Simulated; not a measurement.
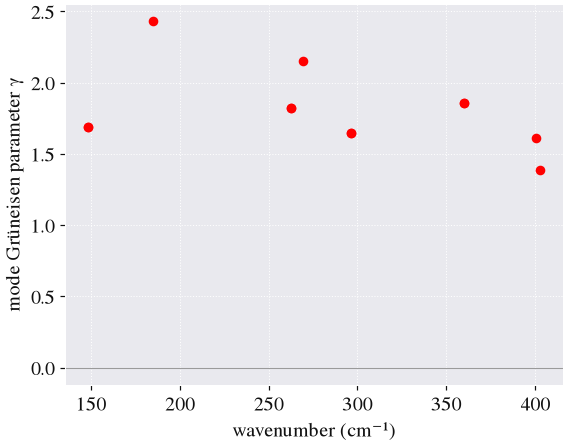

The plot gives the computed mode Grüneisen parameters against frequency for Al₃Ru₂, space group I4/mmm (No. 139).

Structure:
```xyz
5
Lattice="-1.5248 1.5248 7.0786 1.5248 -1.5248 7.0786 1.5248 1.5248 -7.0786" Properties=species:S:1:pos:R:3 pbc="T T T"
Al    0.0000    0.0000    0.0000
Al    0.0000    0.0000   11.4136
Al    0.0000    0.0000    2.7435
Ru    0.0000    0.0000    8.5728
Ru    0.0000    0.0000    5.5844
```

How it was computed, with an electronic-structure code: mode Grüneisen parameters, minus d ln(frequency) over d ln(volume), from cells at 0.98 and 1.02 times the rest volume with shape and atoms relaxed, modes matched by rank; plane waves with PAW datasets, Γ-centred k mesh. Level: LDA, no spin polarisation.

```csv
setting,value
wave cutoff,420 eV
k mesh,16×16×16
occupations,Fermi–Dirac
smearing width,0.15 eV
phonon method,linear response
q mesh,1×1×1
```

What range do the mode Grüneisen parameters cover, and does any mode soften under pressure?

They run from 1.39 to 2.43; none is negative, so every mode shown stiffens under compression.

Note: metal sensitive to the k mesh.

Timing: 5 of the runs behind this took 40 s to 6.9 min of wall time each (median 5.8 min), on 1 to 2 threads of Intel Xeon 6975P-C (Granite Rapids) or Intel Xeon at 2.5 GHz (Skylake/Cascade Lake). The hosts were shared, and the program was a development build.
